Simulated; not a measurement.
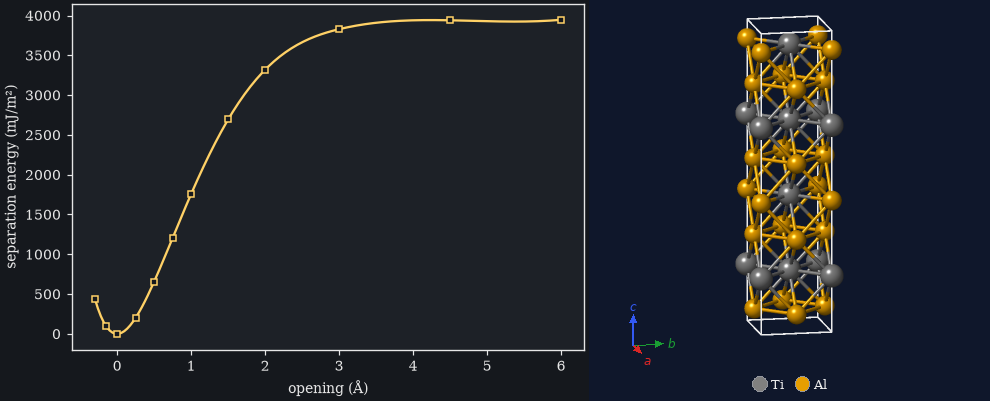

Plotted: separation energy against opening for Ti₃Al₅, space group P4/mmm (No. 123). The cell is drawn beside the plot.

Starting cell:
```xyz
16
Lattice="-3.8833 0.0000 0.0000 0.0000 -3.8833 0.0000 0.0000 0.0000 16.5938" Properties=species:S:1:pos:R:3 pbc="T T T"
Ti   -3.8833   -3.8833    3.1014
Ti   -3.8833   -3.8833   11.3983
Ti   -1.9416   -1.9416    7.2498
Ti   -1.9416   -1.9416   15.5467
Ti   -1.9416   -1.9416    3.1014
Ti   -1.9416   -1.9416   11.3983
Al    0.0000   -1.9416    1.0467
Al    0.0000   -1.9416    9.3436
Al    0.0000   -1.9416    5.1561
Al    0.0000   -1.9416   13.4530
Al   -1.9416    0.0000    1.0467
Al   -1.9416    0.0000    9.3436
Al   -1.9416    0.0000    5.1561
Al   -1.9416    0.0000   13.4530
Al    0.0000    0.0000    7.2498
Al    0.0000    0.0000   15.5467
```

How it was computed, with an electronic-structure code: rigid opening of a crystal across a plane by lengthening cell vector c along the normal, one cut a cell, unrelaxed, by plane-wave density functional theory with PAW datasets, free energies less that of the undisturbed cell; scalar-relativistic. Level: PBEsol, no spin polarisation.

- wave cutoff: 420 eV
- k mesh: 10×10×3
- occupations: Gaussian
- smearing width: 0.15 eV
- k shift: (0, 0, 0) (mesh steps)
- start: relaxed
- height of the cut: 0 (fraction of cell vector c)

From this curve and the settings, what does the calculation give for the traction at the same points?

The traction goes from −32.22 GPa at opening −0.30 Å to 0.01 GPa at 6.00 Å, not monotonically, with a high of 22.47 GPa at 0.75 Å.

| opening (Å) | traction (GPa) |
| --- | --- |
| −0.30 | −32.22 |
| −0.15 | −13.72 |
| 0.00 | 0.13 |
| 0.25 | 14.47 |
| 0.50 | 20.89 |
| 0.75 | 22.47 |
| 1.00 | 21.34 |
| 1.50 | 15.70 |
| 2.00 | 9.44 |
| 3.00 | 2.12 |
| 4.50 | 0.13 |
| 6.00 | 0.01 |

Cost: 12 of the runs behind this (PBEsol single point; inputs of 16 atoms) needed 14 to 42 s of wall time each (median 28 s), on 2 threads of Arm Neoverse V2. Launch command: `dft run input.yaml --threads 2 --pin off --max-ram 5120MiB --backend cpu --events-out ev --progress --plain --runs-dir out`. The hosts were shared with other jobs. The program was a development build.
